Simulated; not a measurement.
The structure in question:

```
CELL_PARAMETERS angstrom
5.75461 0.00000 0.00000
0.00000 5.75461 0.00000
0.00000 0.00000 5.75461
ATOMIC_POSITIONS crystal
In 0.50000 0.00000 0.00000
As 0.00000 0.00000 0.00000
In 0.50000 0.50000 0.50000
As 0.00000 0.50000 0.50000
In 0.00000 0.00000 0.50000
As 0.50000 0.00000 0.50000
In 0.00000 0.50000 0.00000
As 0.50000 0.50000 0.00000
```

Summarise the structure in words.

Answer. Its composition is InAs. The space group is Fm-3m (No. 225); the lattice is face-centred cubic. In terms of structure types, this is rock salt (NaCl type). In the cell are 4 In, 4 As, which makes 4 formula units. Each In atom has six As in an octahedral arrangement at 2.88 Å around it. Each As atom has six In in an octahedral arrangement at 2.88 Å around it. The bonds build a three-dimensional framework.

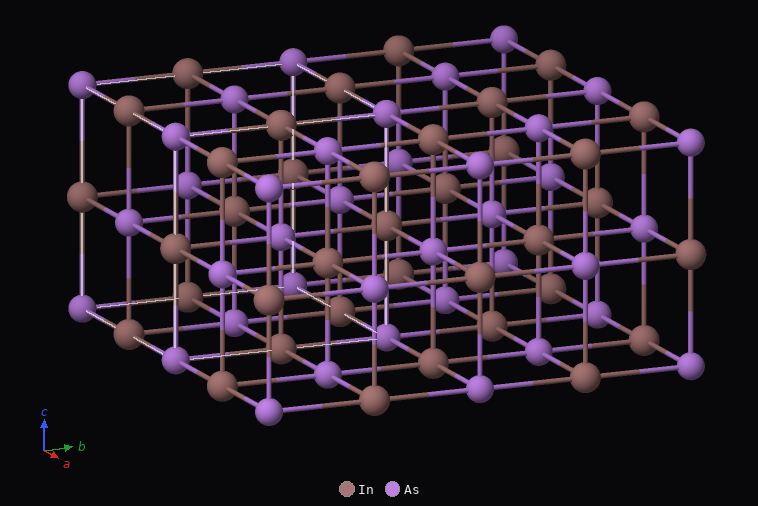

An orthographic ball-and-stick view of the structure, slightly off an axis. The structure is repeated 2×2×1 times; solid lines mark one conventional unit cell.

Starting structure: a structure listed in the Materials Project. Earlier steps of the study may have refined or changed the cell and positions. A calculation with the program used it as input.

At this level of theory the cell isn't at rest (stretched, at -5 GPa), so its distances can differ from those at equilibrium, the more so the softer the solid.

Time and hardware: the LDA single point behind this (2 atoms in its input) needed 11 s of wall time on one thread of Arm Neoverse N1. The command was `dft run input.yaml --threads 1 --pin off --max-ram 1228MiB --backend cpu --events-out ev --progress --plain --runs-dir out`. The host was shared, and the program was a development build.
